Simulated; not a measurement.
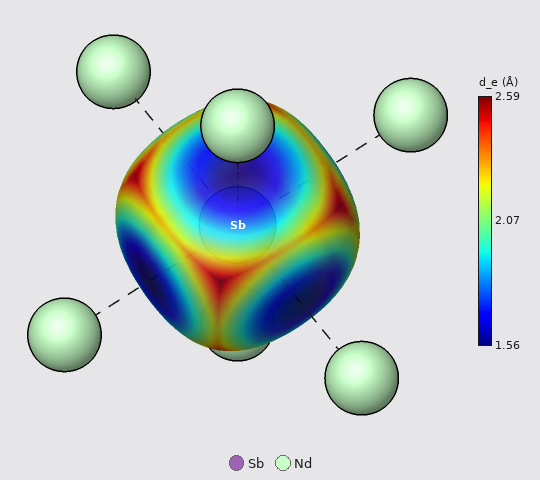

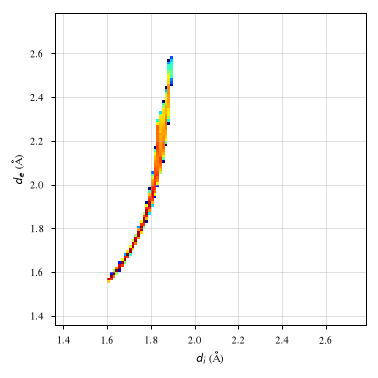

Hirshfeld surface computed for one Sb atom in NdSb in space group Fm-3m, coloured by d_e. Dashed lines lead to the closest neighbours outside. The second picture is its fingerprint plot, coloured by area on a logarithmic scale (blue little, red much).

The surface is where the fragment's share of the procrystal density (the sum of the densities of spherically averaged neutral Hartree-Fock atoms) equals one half. d_i and d_e are the distances from the surface to the nearest nucleus inside and outside. From Rb on the atoms have core potentials, so only their outer electrons count.

Source of the atomic positions: the input geometry of an electronic-structure calculation (not necessarily at equilibrium).

```
Nd Sb
1.0
     6.33000    0.00000    0.00000
     0.00000    6.33000    0.00000
     0.00000    0.00000    6.33000
Nd Sb
4 4
Direct
  0.00000 0.00000 0.00000
  0.00000 0.50000 0.50000
  0.50000 0.00000 0.50000
  0.50000 0.50000 0.00000
  0.50000 0.00000 0.00000
  0.50000 0.50000 0.50000
  0.00000 0.00000 0.50000
  0.00000 0.50000 0.00000
```

> What is the shortest distance from the fragment to an atom outside it?

Sb–Nd, 3.17 Å.

> How is the surface shared among contacts (nearest atom inside ··· nearest atom outside)?

Sb···Nd 100 %. The surface faces 6 neighbours with more than 2 % of its area each: 6 Nd.

> Give the size and shape of the surface.

It encloses about 23.8 Å³, has an area of about 41 Å² and a globularity of 0.99 (1 for a sphere).

> Where does the fingerprint reach closest to the origin?

The smallest d_i + d_e is about 3.2 Å, which belongs to the shortest contact, Sb···Nd at 3.17 Å; d_e runs from 1.56 to 2.59 Å.

Run time: the calculation behind this (2 atoms in its input) took 6.4 s (wall time) on 2 threads (processor not recorded). The program was a development build.
